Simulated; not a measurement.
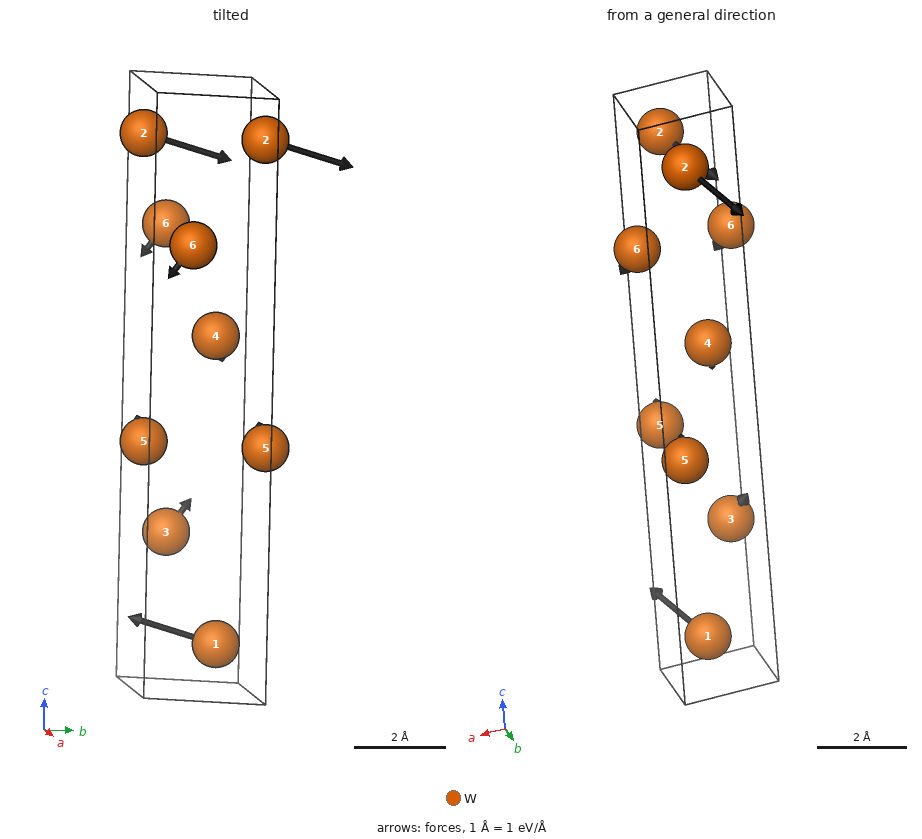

A spheres-only rendering, viewed slightly off an axis and from a general direction. The edges of the simulation cell are marked. The arrows are the computed forces on the atoms.

System: W. Level of theory and settings: unnamed code, DFT PBEsol, scalar-relativistic, plane waves, PAW, cutoff 420 eV, k-point mesh 24×24×5, Gaussian smearing of 0.15 eV, no spin polarisation.

### Judging by the arrows, is the geometry relaxed?

No. The atoms still feel forces of up to about 1.6 eV/Å, far above a usual threshold of 0.01 to 0.03 eV/Å.

### Name the atom under the greatest force.

W1 and W2, about 1.6 eV/Å.

The structure was taken from a structure as deposited in the Crystallography Open Database. The cell was then strained or its atoms displaced on purpose. It was the input of a calculation with the program.

The PBEsol single point behind this (6 atoms in its input) took 3.8 min on 2 threads of Arm Neoverse V1, with a peak memory of 3.8 GiB. The host was shared, and the program was a development build.
